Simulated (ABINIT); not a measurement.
Geometry relaxation, with input and output: PdTe (part 1 of 2)

PdTe (P6₃/mmc, 4 atoms in the cell), computed with Kohn-Sham DFT of a periodic cell, PBEsol, JTH PAW PBE v2.0, no spin polarisation (ABINIT 10.8.3).

The structure derives from an entry of the Crystallography Open Database.

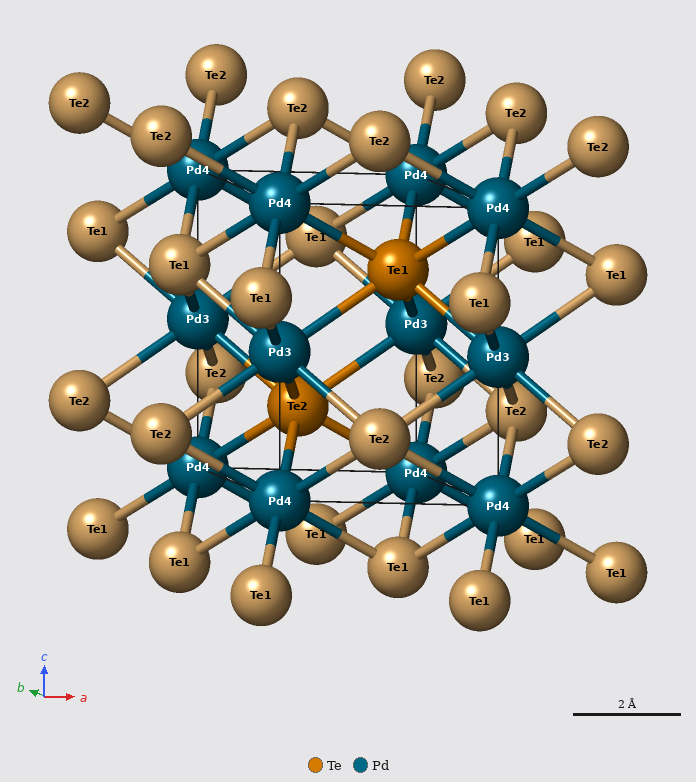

The input geometry (ball-and-stick view of the cell of the calculation, seen slightly off an axis; neighbours outside the cell are drawn fainter; atoms are numbered from 1 in the order of the input).

## Results in brief

- outcome: converged
- space group (tolerance 0.01 Å): P6₃/mmc (194)
- electrons treated: 48
- free energy: −7464.5560 eV
- Fermi energy: −0.642 eV
- gap on the k-point mesh: none (metallic)
- pressure: −0.02 GPa
- final volume: 84.67 Å³
- largest force (length of the vector) at the end: under 0.001 eV/Å
- final cell: a = 4.170 Å, b = 4.170 Å, c = 5.622 Å, α = 90.00°, β = 90.00°, γ = 120.00°
- hardware: 1 thread of Intel Xeon (Granite Rapids), 32 GiB of memory available, shared host

## Input
```
pp_dirpath "./"
pseudos "Te.GGA_PBE-JTH.xml, Pd.GGA_PBE-JTH.xml"

acell 3*1.0
rprim
     7.8463318421     0.0000000000     0.0000000000
    -3.9231659210     6.7951227018     0.0000000000
     0.0000000000     0.0000000000    10.7183376063
ntypat 2
znucl 52 46
natom 4
typat 1 1 2 2
xcart
     2.0760500002     1.1986080262     4.2539250000
    -0.0000000002     2.3972160529     1.4179750000
     0.0000000000     0.0000000000     2.8359500000
     0.0000000000     0.0000000000     0.0000000000 Angstrom
chkprim 0
chksymtnons 0
tolsym 1.0e-6

ecut 22.0
pawecutdg 44.0
pawxcdev 0
pawovlp -1

kptopt 1
ngkpt 5 5 4
nshiftk 1
shiftk 0.0 0.0 0.0

ixc -116133

nband 29
occopt 3
tsmear 0.05 eV

nstep 100
tolvrs 1.0e-9

iomode 3
prtwf 0
prtden 0
prteig 0
prtebands 0

ionmov 2
ntime 60
tolmxf 0.0002
optcell 2
dilatmx 1.08
ecutsm 0.5
```

Run as:
```bash
abinit run.abi > log 2>&1
```

## Log
```
.Version 10.8.3 of ABINIT
 Symmetries : space group P6_3/m m c (#194); Bravais hP (primitive hexag.)
================================================================================
 Values of the parameters that define the memory need of the present run
     intxc =       0    ionmov =       2      iscf =      17    lmnmax =      18
     lnmax =       6     mgfft =      50  mpssoang =       3    mqgrid =    3457
     natom =       4  nloc_mem =       2    nspden =       1   nspinor =       1
    nsppol =       1      nsym =      24    n1xccc =       1    ntypat =       2
    occopt =       3   xclevel =       2
       mpw =        3566          nfft =       64800          nkpt =          15
 PAW method is used; the additional fine FFT grid is defined by:
   mgfftf=        72    nfftf =    209952
================================================================================
================================================================================

--------------------------------------------------------------------------------
------------- Echo of variables that govern the present computation ------------
--------------------------------------------------------------------------------
 -outvars: echo values of preprocessed input variables --------
            acell      1.0000000000E+00  1.0000000000E+00  1.0000000000E+00 Bohr
              amu      1.27600000E+02  1.06420000E+02
          chkprim           0
      chksymtnons           0
          dilatmx      1.08000000E+00
             ecut      2.20000000E+01 Hartree
           ecutsm      5.00000000E-01 Hartree
           ionmov           2
              ixc     -116133
         kptrlatt        5    0    0      0    5    0      0    0    4
          kptrlen      3.92316592E+01
            natom           4
            nband          29
            ngfft          36      36      50
          ngfftdg          54      54      72
             nkpt          15
            nstep         100
             nsym          24
            ntime          60
           ntypat           2
           occopt           3
          optcell           2
        pawecutdg      4.40000000E+01 Hartree
          pawovlp     -1.0000000000E+00
         pawxcdev           0
           prtden           0
        prtebands           0
           prteig           0
            prtwf           0
            rprim      7.8463318421E+00  0.0000000000E+00  0.0000000000E+00
                      -3.9231659210E+00  6.7951227018E+00  0.0000000000E+00
                       0.0000000000E+00  0.0000000000E+00  1.0718337606E+01
          spgroup         194
           tolmxf      2.00000000E-04
           tolsym      1.00000000E-06
           tolvrs      1.00000000E-09
           tsmear      1.83746611E-03 Hartree
            typat      1  1  2  2
           useylm           1
           xangst      2.0760499993E+00  1.1986080268E+00  4.2539249990E+00
                       7.0314944260E-10  2.3972160523E+00  1.4179750010E+00
                       6.8550978253E-10  1.2286335430E-09  2.8359500000E+00
                       6.8550978253E-10  1.2286335430E-09  1.9146555663E-09
            xcart      3.9231659224E+00  2.2650409029E+00  8.0387532083E+00
                       1.3287598721E-09  4.5300818035E+00  2.6795844052E+00
                       1.2954257456E-09  2.3217809054E-09  5.3591688068E+00
                       1.2954257456E-09  2.3217809054E-09  3.6181746457E-09
             xred      6.6666666700E-01  3.3333333368E-01  7.5000000034E-01
                       3.3333333367E-01  6.6666666701E-01  2.5000000034E-01
                       3.3594125629E-10  3.4168344080E-10  5.0000000034E-01
                       3.3594125629E-10  3.4168344080E-10  3.3756863971E-10
            znucl       52.00000   46.00000

================================================================================

 chkinp: Checking input parameters for consistency.

================================================================================
== DATASET  1 ==================================================================

--- !DatasetInfo
iteration_state: {dtset: 1, }
dimensions: {natom: 4, nkpt: 15, mband: 29, nsppol: 1, nspinor: 1, nspden: 1, mpw: 3566, }
cutoff_energies: {ecut:  22.0, pawecutdg:  44.0, }
electrons: {nelect:   4.80000000E+01, charge:   0.00000000E+00, occopt:   3.00000000E+00, tsmear:   1.83746611E-03, }
meta: {optdriver: 0, ionmov: 2, optcell: 2, iscf: 17, paral_kgb: 0, }
...

 Real(R)+Recip(G) space primitive vectors, cartesian coordinates (Bohr,Bohr^-1):
 R(1)=  7.8463318  0.0000000  0.0000000  G(1)=  0.1274481  0.0735822  0.0000000
 R(2)= -3.9231659  6.7951227  0.0000000  G(2)=  0.0000000  0.1471644  0.0000000
 R(3)=  0.0000000  0.0000000 10.7183376  G(3)=  0.0000000  0.0000000  0.0932981
 Unit cell volume ucvol=  5.7146733E+02 bohr^3
 Angles (23,13,12)=  9.00000000E+01  9.00000000E+01  1.20000000E+02 degrees

 Coarse grid specifications (used for wave-functions):

 getcut: wavevector=  0.0000  0.0000  0.0000  ngfft=  36  36  50
         ecut(hartree)=     25.661   => boxcut(ratio)=   2.01204

 Fine grid specifications (used for densities):

 getcut: wavevector=  0.0000  0.0000  0.0000  ngfft=  54  54  72
         ecut(hartree)=     51.322   => boxcut(ratio)=   2.08300

--- Pseudopotential description ------------------------------------------------
- pspini: atom type   1  psp file is ./Te.GGA_PBE-JTH.xml
 Pseudopotential format is: paw10
 basis_size (lnmax)=  4 (lmn_size=  8), orbitals=   0   0   1   1
 Spheres core radius: rc_sph= 2.31107438
 Shapefunction is SIN type: shapef(r)=[sin(pi*r/rshp)/(pi*r/rshp)]**2
 Radius for shape functions =  2.10488624
 Compensation charge density is not taken into account in XC energy/potential

- pspini: atom type   2  psp file is ./Pd.GGA_PBE-JTH.xml
 Pseudopotential format is: paw10
 basis_size (lnmax)=  6 (lmn_size= 18), orbitals=   0   0   1   1   2   2
 Spheres core radius: rc_sph= 2.51164926
 Shapefunction is SIN type: shapef(r)=[sin(pi*r/rshp)/(pi*r/rshp)]**2
 Radius for shape functions =  2.51164926
 Compensation charge density is not taken into account in XC energy/potential

   1.49472708E+04                                ecore*ucvol(ha*bohr**3)
--------------------------------------------------------------------------------

================================================================================

=== [ionmov= 2] Broyden-Fletcher-Goldfarb-Shanno method (forces)
================================================================================

--- Iteration: ( 1/60) Internal Cycle: (1/1)
--------------------------------------------------------------------------------

---SELF-CONSISTENT-FIELD CONVERGENCE--------------------------------------------

--- !BeginCycle
iteration_state: {dtset: 1, itime: 1, icycle: 1, }
solver: {iscf: 17, nstep: 100, nline: 4, wfoptalg: 10, }
tolerances: {tolvrs: 1.00E-09, }
...

     iter   Etot(hartree)      deltaE(h)  residm     nres2
 ETOT  1  -256.71127530912    -2.567E+02 6.177E+01 3.570E+02
 ETOT  2  -275.50843526164    -1.880E+01 6.214E-02 3.310E+02
 ETOT  3  -274.43124879136     1.077E+00 9.379E-02 9.255E+01
 ETOT  4  -274.38711945919     4.413E-02 2.357E-02 3.553E+01
 ETOT  5  -274.36203528799     2.508E-02 4.225E-02 1.753E+01
 ETOT  6  -274.34002736033     2.201E-02 2.566E-03 8.801E+00
 ETOT  7  -274.33245610764     7.571E-03 1.271E-03 6.687E+00
 ETOT  8  -274.31636513502     1.609E-02 1.886E-03 8.752E-01
 ETOT  9  -274.31713425726    -7.691E-04 6.327E-04 6.056E-02
 ETOT 10  -274.31720633314    -7.208E-05 2.081E-04 5.739E-03
 ETOT 11  -274.31727947783    -7.314E-05 2.944E-04 5.538E-03
 ETOT 12  -274.31727940082     7.701E-08 3.376E-04 1.968E-03
 ETOT 13  -274.31727841054     9.903E-07 3.450E-04 7.173E-04
 ETOT 14  -274.31727747143     9.391E-07 3.422E-04 1.121E-04
 ETOT 15  -274.31727743917     3.226E-08 3.573E-04 8.253E-06
 ETOT 16  -274.31727744068    -1.507E-09 3.310E-04 3.161E-06
 ETOT 17  -274.31727745227    -1.159E-08 3.112E-04 1.215E-06
 ETOT 18  -274.31727745364    -1.366E-09 2.649E-04 2.615E-08
 ETOT 19  -274.31727745407    -4.353E-10 2.265E-04 4.689E-08
 ETOT 20  -274.31727745408    -3.581E-12 1.809E-04 8.010E-09
 ETOT 21  -274.31727745410    -1.967E-11 1.446E-04 8.801E-11

 At SCF step   21       nres2   =  8.80E-11 < tolvrs=  1.00E-09 =>converged.

 Cartesian components of stress tensor (hartree/bohr^3)
  sigma(1 1)= -1.29627681E-05  sigma(3 2)=  0.00000000E+00
  sigma(2 2)= -1.29627683E-05  sigma(3 1)=  0.00000000E+00
  sigma(3 3)=  2.56101914E-05  sigma(2 1)= -3.36688988E-13

--- !ResultsGS
iteration_state: {dtset: 1, itime: 1, icycle: 1, }
comment   : Summary of ground state results
lattice_vectors:
- [  7.8463318,   0.0000000,   0.0000000, ]
- [ -3.9231659,   6.7951227,   0.0000000, ]
- [  0.0000000,   0.0000000,  10.7183376, ]
lattice_lengths: [   7.84633,    7.84633,   10.71834, ]
lattice_angles: [ 90.000,  90.000, 120.000, ] # degrees, (23, 13, 12)
lattice_volume:   5.7146733E+02
convergence: {deltae: -1.967E-11, res2:  8.801E-11, residm:  1.446E-04, diffor: null, }
etotal    :  -2.74317277E+02
entropy   :   0.00000000E+00
fermie    :  -2.34442933E-02
cartesian_stress_tensor: # hartree/bohr^3
- [ -1.29627681E-05,  -3.36688988E-13,   0.00000000E+00, ]
- [ -3.36688988E-13,  -1.29627683E-05,   0.00000000E+00, ]
- [  0.00000000E+00,   0.00000000E+00,   2.56101914E-05, ]
pressure_GPa:   3.0926E-03
xred      :
- [  6.6667E-01,   3.3333E-01,   7.5000E-01, Te]
- [  3.3333E-01,   6.6667E-01,   2.5000E-01, Te]
- [  3.3594E-10,   3.4168E-10,   5.0000E-01, Pd]
- [  3.3594E-10,   3.4168E-10,   3.3757E-10, Pd]
cartesian_forces: # hartree/bohr
- [ -1.03219850E-28,   1.78472445E-28,  -0.00000000E+00, ]
- [  1.02683643E-28,   1.38846300E-28,  -0.00000000E+00, ]
- [  8.04310520E-31,  -1.57730635E-28,  -0.00000000E+00, ]
- [ -2.68103507E-31,  -1.59588110E-28,  -0.00000000E+00, ]
force_length_stats: {min:   1.57732685E-28, max:   2.06171655E-28, mean:   1.74045951E-28, }
...

 Integrated electronic density in atomic spheres:
 ------------------------------------------------
 Atom  Sphere_radius  Integrated_density
    1        2.31107          3.06521281
    2        2.31107          3.06521281
    3        2.51165         16.95177439
    4        2.51165         16.95177439

---OUTPUT-----------------------------------------------------------------------

 Cartesian coordinates (xcart) [bohr]
  3.92316592236209E+00  2.26504090292178E+00  8.03875320834318E+00
  1.32875987209182E-09  4.53008180352178E+00  2.67958440519317E+00
  1.29542574562172E-09  2.32178090541090E-09  5.35916880676817E+00
  1.29542574562172E-09  2.32178090541090E-09  3.61817464568762E-09
 Reduced coordinates (xred)
  6.66666667002608E-01  3.33333333675017E-01  7.50000000337569E-01
  3.33333333669275E-01  6.66666667008350E-01  2.50000000337568E-01
  3.35941256294584E-10  3.41683440800248E-10  5.00000000337569E-01
  3.35941256294584E-10  3.41683440800248E-10  3.37568639707797E-10
 Cartesian forces (fcart) [Ha/bohr]; max,rms= 1.78472E-28 1.01109E-28 (free atoms)
 -1.03219850029966E-28  1.78472445338431E-28 -0.00000000000000E+00
  1.02683643016823E-28  1.38846299624475E-28 -0.00000000000000E+00
  8.04310519714017E-31 -1.57730634691322E-28 -0.00000000000000E+00
 -2.68103506571339E-31 -1.59588110271584E-28 -0.00000000000000E+00
 Gradient of E wrt nuclear positions in reduced coordinates (gred)
  8.09897196026905E-28 -1.61769076297322E-27 -0.00000000000000E+00
 -8.05689937865727E-28 -5.40632673711467E-28 -0.00000000000000E+00
 -6.31088724176809E-30  1.07495446018117E-27 -0.00000000000000E+00
  2.10362908058936E-30  1.08336897650352E-27  0.00000000000000E+00
 Scale of Primitive Cell (acell) [bohr]
  1.00000000000000E+00  1.00000000000000E+00  1.00000000000000E+00
 Real space primitive translations (rprimd) [bohr]
  7.84633184210000E+00  0.00000000000000E+00  0.00000000000000E+00
 -3.92316592100000E+00  6.79512270180000E+00  0.00000000000000E+00
  0.00000000000000E+00  0.00000000000000E+00  1.07183376063000E+01
 Unitary Cell Volume (ucvol) [Bohr^3]=  5.71467329860045E+02
 Angles (23,13,12)= [degrees]
  9.00000000000000E+01  9.00000000000000E+01  1.19999999999616E+02
 Lengths [Bohr]
  7.84633184210000E+00  7.84633184209115E+00  1.07183376063000E+01
 Stress tensor in cartesian coordinates (strten) [Ha/bohr^3]
 -1.29627680687874E-05 -3.36688987785066E-13  0.00000000000000E+00
 -3.36688987785066E-13 -1.29627683199546E-05  0.00000000000000E+00
  0.00000000000000E+00  0.00000000000000E+00  2.56101913866241E-05
 Total energy (etotal) [Ha]= -2.74317277454098E+02

--- Iteration: ( 2/60) Internal Cycle: (1/1)
--------------------------------------------------------------------------------

---SELF-CONSISTENT-FIELD CONVERGENCE--------------------------------------------

--- !BeginCycle
iteration_state: {dtset: 1, itime: 2, icycle: 1, }
solver: {iscf: 17, nstep: 100, nline: 4, wfoptalg: 10, }
tolerances: {tolvrs: 1.00E-09, }
...

     iter   Etot(hartree)      deltaE(h)  residm     nres2
 ETOT  1  -274.31730117399    -2.743E+02 2.662E-02 6.305E-03
 ETOT  2  -274.31729562183     5.552E-06 9.836E-05 7.538E-04
 ETOT  3  -274.31729426988     1.352E-06 4.214E-05 2.536E-04
 ETOT  4  -274.31729354208     7.278E-07 2.108E-05 1.974E-05
 ETOT  5  -274.31729359347    -5.140E-08 1.851E-05 5.015E-06
 ETOT  6  -274.31729361641    -2.294E-08 1.020E-05 6.124E-07
 ETOT  7  -274.31729361973    -3.321E-09 9.190E-06 1.016E-07
 ETOT  8  -274.31729362059    -8.602E-10 5.007E-06 7.374E-08
 ETOT  9  -274.31729362064    -4.297E-11 4.496E-06 1.416E-08
 ETOT 10  -274.31729362065    -1.751E-11 2.456E-06 1.520E-09
 ETOT 11  -274.31729362066    -4.889E-12 2.204E-06 7.370E-10

 At SCF step   11       nres2   =  7.37E-10 < tolvrs=  1.00E-09 =>converged.

 Cartesian components of stress tensor (hartree/bohr^3)
  sigma(1 1)= -1.16388563E-05  sigma(3 2)=  0.00000000E+00
  sigma(2 2)= -1.16388566E-05  sigma(3 1)=  0.00000000E+00
  sigma(3 3)=  2.35682822E-05  sigma(2 1)= -3.36681770E-13
```
